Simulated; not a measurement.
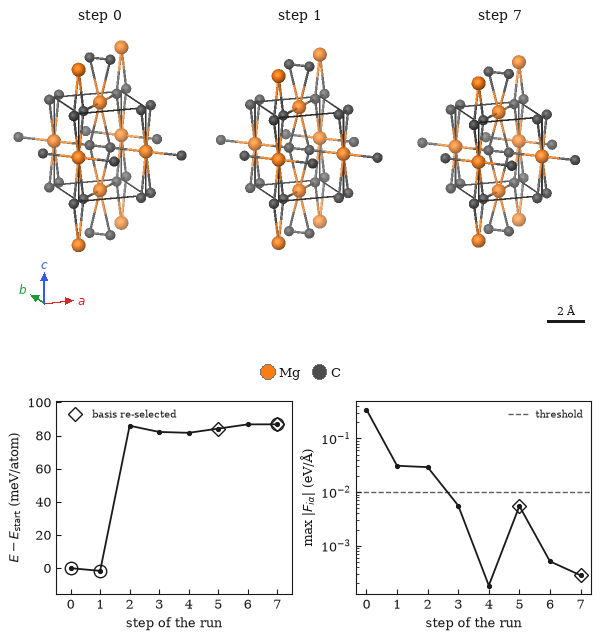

Frames of a relaxation of a crystal of MgC$_{2}$ (set up in P4_2/mnm), marked on the history of the run. Style: ball-and-stick. Shown: the cell of the calculation, slightly off an axis.

The run lets cell and atoms move.

All numbers below come from Kohn-Sham DFT of a periodic cell, LDA, built-in PAW.

Input
```yaml
crystal:
  lattice:
    - [3.950777, 0.0, 0.0]
    - [0.0, 3.950777, 0.0]
    - [0.0, 0.0, 4.987089]
  atoms:
    - { symbol: Mg, position: [0.0, 0.0, 0.5] }
    - { symbol: Mg, position: [0.5, 0.5, 0.0] }
    - { symbol: C, position: [0.387655, 0.612345, 0.5] }
    - { symbol: C, position: [0.112345, 0.112345, 0.0] }
    - { symbol: C, position: [0.612345, 0.387655, 0.5] }
    - { symbol: C, position: [0.887655, 0.887655, 0.0] }
hamiltonian:
  xc: lda
  pseudopotentials: { kind: paw }
kpoints:
  mp_grid: { grid: [5, 5, 5] }
scf:
  occupations: { method: fermi_dirac, width: 0.05 }
output:
  forces: true
  stress: true
  eigenvalues: true
relax:
  f_tol: 0.01
  max_steps: 40
  cell: { stress_tol: 0.05, p_target: 20.0 }
```

Launched with:
```bash
dft run input.yaml --threads 2 --pin off --max-ram 5632MiB --backend cpu --events-out ev --progress --plain --runs-dir out
```

Describe the path.

The energy rises by 86.8 meV per atom in 5 accepted moves (7 points after the start). With the target pressure of 20 GPa, the enthalpy E + pV changes by −245 meV per atom. The largest force component goes from 0.34 to 0.00028 eV/Å. Pressure: −5.57 GPa at the start and 20.00 GPa at the end. The SCF was repeated twice at an unchanged geometry on a basis and grid sized afresh for the cell, which shifted the energy by 2.5 meV per atom at most. The largest moves relative to the cell, 0.024 Å, are those of C atoms. Mg stays in place. The volume changes by −20.5 %, with a = b 3.951 → 3.720 Å (−5.8 %), c 4.987 → 4.474 Å (−10.3 %). Near-neighbour distances that change, for instance: C–Mg 2.571 → 2.320 Å, C–Mg 2.166 → 2.016 Å, C–C 1.255 → 1.230 Å. Among the angles between lasting bonds that change: Mg–C–Mg 151.7° → 149.3°, C–Mg–C 151.7° → 149.3°. The space group stays P4_2/mnm (No. 136). Cost: 9.3 s on 2 threads of Intel(R) Xeon(R) Processor @ 2.70GHz (shared host), peak memory 0.36 GiB. Energy changes below include the shifts from bases selected anew. From step 0 to 1: volume −11.7 %, energy −1.6 meV per atom. From step 1 to 7: volume −9.9 %, energy +88.5 meV per atom.
